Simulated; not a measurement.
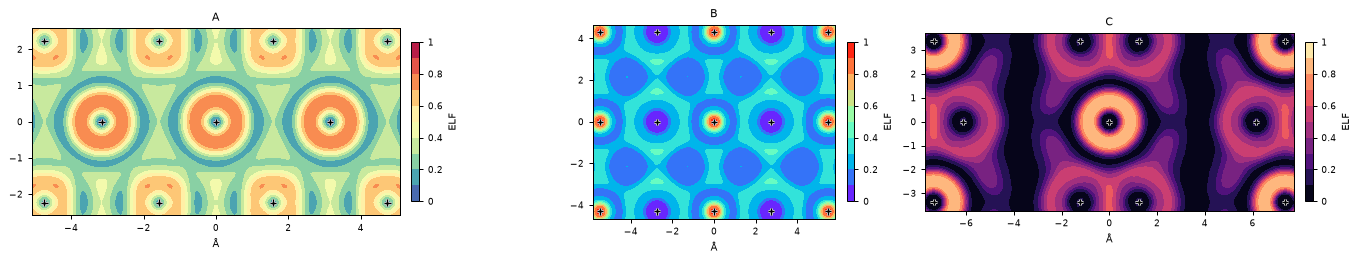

The ELF of 3 systems, each on a plane through atoms (crosses mark nuclei in the plane).

These are results of DFT r2SCAN, scalar-relativistic, plane waves, PAW, not measurements.

System 1: BaGe2, the (110) plane of the conventional cell. Space group I4₁/amd.

```cif
data_structure
_symmetry_space_group_name_H-M 'P 1'
_symmetry_Int_Tables_number 1
_cell_length_a 4.7690
_cell_length_b 4.7690
_cell_length_c 14.7370
_cell_angle_alpha 90.000
_cell_angle_beta 90.000
_cell_angle_gamma 90.000
_cell_volume 335.17
loop_
_atom_site_label
_atom_site_type_symbol
_atom_site_fract_x
_atom_site_fract_y
_atom_site_fract_z
_atom_site_occupancy
Ba1 Ba 0.00000 0.00000 0.00000 1
Ba2 Ba 0.50000 0.50000 0.50000 1
Ba3 Ba 0.00000 0.50000 0.25000 1
Ba4 Ba 0.50000 0.00000 0.75000 1
Ge1 Ge 0.00000 0.00000 0.41678 1
Ge2 Ge 0.50000 0.50000 0.91678 1
Ge3 Ge 0.50000 0.00000 0.16678 1
Ge4 Ge 0.00000 0.50000 0.66678 1
Ge5 Ge 0.50000 0.00000 0.33322 1
Ge6 Ge 0.00000 0.50000 0.83322 1
Ge7 Ge 0.50000 0.50000 0.08322 1
Ge8 Ge 0.00000 0.00000 0.58322 1
```

System 2: NbRu, the (110) plane of the conventional cell. Space group Pm-3m; computed without spin polarisation.

```xyz
2
Lattice="3.1587 0.0000 0.0000 0.0000 3.1587 0.0000 0.0000 0.0000 3.1587" Properties=species:S:1:pos:R:3 pbc="T T T"
Nb    0.0000    0.0000    0.0000
Ru    1.5793    1.5793    1.5793
```

System 3: Cu3Sn, the (010) plane of the conventional cell. Space group P6₃/mmc; a structure from a database of computed crystals, not necessarily the ambient phase; computed without spin polarisation.

```xyz
8
Lattice="5.4821 0.0000 0.0000 -2.7410 4.7476 0.0000 0.0000 0.0000 4.3136" Properties=species:S:1:pos:R:3 pbc="T T T"
Cu   -1.4593    4.0076    3.2352
Cu    1.2817    0.7400    1.0784
Cu    2.7410    3.2676    1.0784
Cu    0.0000    1.4800    3.2352
Cu    1.4593    4.0076    3.2352
Cu    4.2003    0.7400    1.0784
Sn    0.0000    3.1651    1.0784
Sn    2.7411    1.5825    3.2352
```

> Match each panel to its system.

Panel A is system 2, NbRu: the plane holds Nb and Ru. Nb–Ru (2.74 Å): the ELF is about 0.25 at the midpoint (no shared electron pair shows on this line). Panel B is system 3, Cu3Sn: the plane holds Cu and Sn. Cu–Sn (2.74 Å): the ELF is about 0.35 at the midpoint. Panel C is system 1, BaGe2: the plane holds Ba and Ge. Ge–Ge (2.45 Å): the ELF peaks at about 0.65 between the atoms.

Wall time of the runs: r2SCAN cell relaxation (2 atoms), 50 s on one thread; r2SCAN single point (2 runs, 6 to 8 atoms), 93 s to 2.9 min each on 1 to 2 threads. They ran on Arm Neoverse V1 or Arm Neoverse V2. Launch command of the longest: `dft run input.yaml --threads 1 --pin off --max-ram 2560MiB --backend cpu --events-out ev --progress --plain --runs-dir out`. This isn't a like-for-like benchmark. The hosts were shared with other jobs. The program was a development build.
